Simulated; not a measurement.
Consider LiCd.

Input

```
crystal:
  lattice:
    - [0.0, 3.3857833929, 3.3357471851]
    - [3.3357471851, 0.0, 3.3357471851]
    - [3.3357471851, 3.3857833929, 0.0]
  atoms:
    - { symbol: Li, position: [0.25, 0.25, 0.25] }
    - { symbol: Li, position: [0.0, 0.0, 0.0] }
    - { symbol: Cd, position: [0.75, 0.75, 0.75] }
    - { symbol: Cd, position: [0.5, 0.5, 0.5] }
basis:
  ecutwfc: 500
kpoints:
  mp_grid: { grid: [12, 12, 12] }
hamiltonian:
  xc: r2scan
scf:
  occupations: { method: gaussian, width: 0.15 }
output:
  forces: true
  stress: true
  eigenvalues: true
  write_density: true
  write_potential: true
  elf: true
  volumetric_format: npy
```

Command:

```sh
dft run input.yaml --threads 1 --pin off --max-ram 2560MiB --backend cpu --events-out ev --progress --plain --runs-dir out
```

Below, planes, directions and counts refer to the conventional cell (a = 4.72 Å, b = 4.72 Å, c = 6.77 Å, α = 90.00°, β = 90.00°, γ = 90.00°).

Space group I4₁/amd; a structure from a database of computed crystals, not necessarily the ambient phase; changed on purpose from its base cell (strain +0.0150 x Voigt [0, 1, 0, 0, 0, 0], atoms carried along).

These are results of DFT r2SCAN, scalar-relativistic, plane waves, PAW, not measurements.

What can the converged valence pseudo-density and electron localisation function tell about the bonding?

Answer. Li–Li (2.90 Å): ρ is about 0.05 e/Å³ halfway; the ELF is about 0.20 at the midpoint: no localised pair shows between them.
Li–Cd (2.90 Å): the density is about 0.13 e/Å³ at the midpoint; the ELF is about 0.30 at the midpoint.
Cd–Cd (2.90 Å): ρ is about 0.22 e/Å³ halfway; the ELF is about 0.25 at the midpoint: no localised pair shows between them.

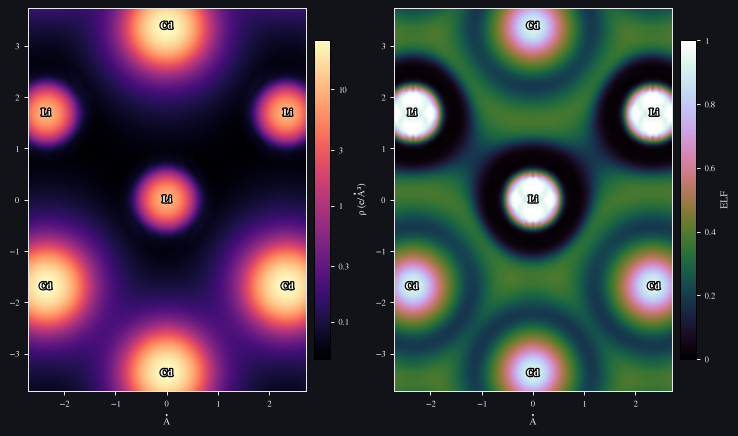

Computed valence pseudo-density and electron localisation function on the (100) plane of the conventional cell, in this order. 

The density is the valence pseudo-density of a PAW calculation; it isn't the true density close to the nuclei.

Run time: the r2SCAN single point behind this (4 atoms in its input) took 41 s of wall time on one thread of Arm Neoverse V2, with a peak memory of 0.75 GiB. The host was shared with other jobs. The program was a development build.
